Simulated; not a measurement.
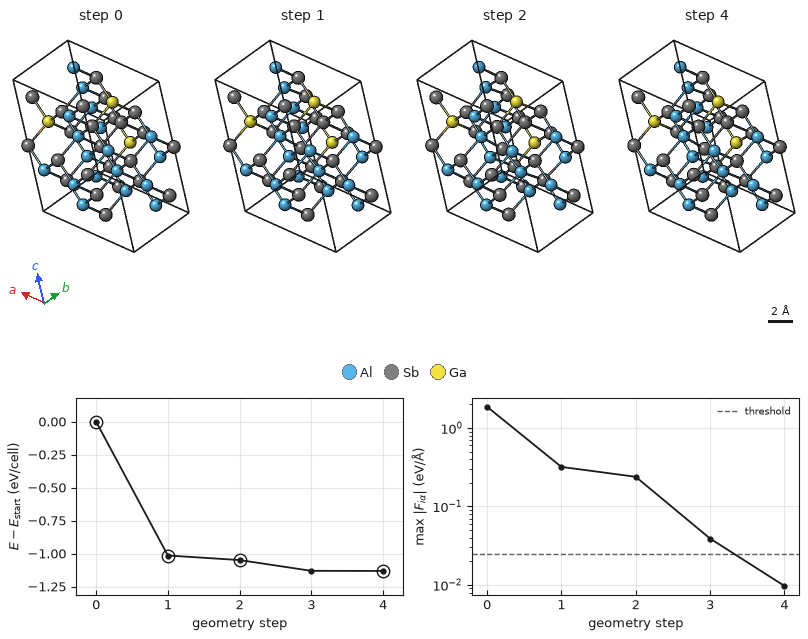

Frames of a relaxation of a defect cell of composition Al$_{16}$Ga$_{3}$Sb$_{21}$, marked on the history of the run. A ball-and-stick model of the cell of the calculation (origin shifted), seen from a free direction.

Case: Sb on a Ga site (a), charge +0, atoms relaxed at the host's cell.

Computed with DFT PBE, scalar-relativistic, plane waves, PAW. Set-up: plane-wave cutoff 420 eV; k-point mesh 2 × 2 × 2; occupations gaussian; smearing width 0.01 eV; mesh shifted by (0.5, 0.5, 0.5); no spin polarisation; atoms relaxed in a fixed cell; force threshold 0.025 eV/Å; at most 45 steps.

### Describe the path.

The largest move is that of a Sb atom, 0.29 Å along [3 −2 −3]. By element the largest moves are Sb 0.29 Å, Al 0.08 Å, Ga 0.06 Å. The cell stays as it was. Some distances before and after: Sb–Sb 2.692 → 2.974 Å, Al–Sb 2.694 → 2.662 Å, Ga–Sb 2.694 → 2.673 Å, Al–Sb 2.696 → 2.683 Å. Among the angles between lasting bonds that change: Sb–Al–Sb 109.5° → 103.2°, Sb–Al–Sb 109.5° → 104.2°, Sb–Ga–Sb 109.6° → 104.3°. After 4 geometry steps the energy has fallen by 1.131 eV per cell of the calculation. Largest force component: 1.9 eV/Å at the start, 0.0097 eV/Å at the end. The run took 5.5 min on 4 threads of Arm Neoverse V2, with other jobs on the host, peak memory 5 GiB. From step 0 to 1: Sb atoms move most (0.20 Å), energy −1.014 eV per cell of the calculation. From step 1 to 2: an Al atom moves most (0.14 Å), energy −34.5 meV per cell of the calculation. From step 2 to 4: an Al atom moves most (0.08 Å), energy −82.5 meV per cell of the calculation.
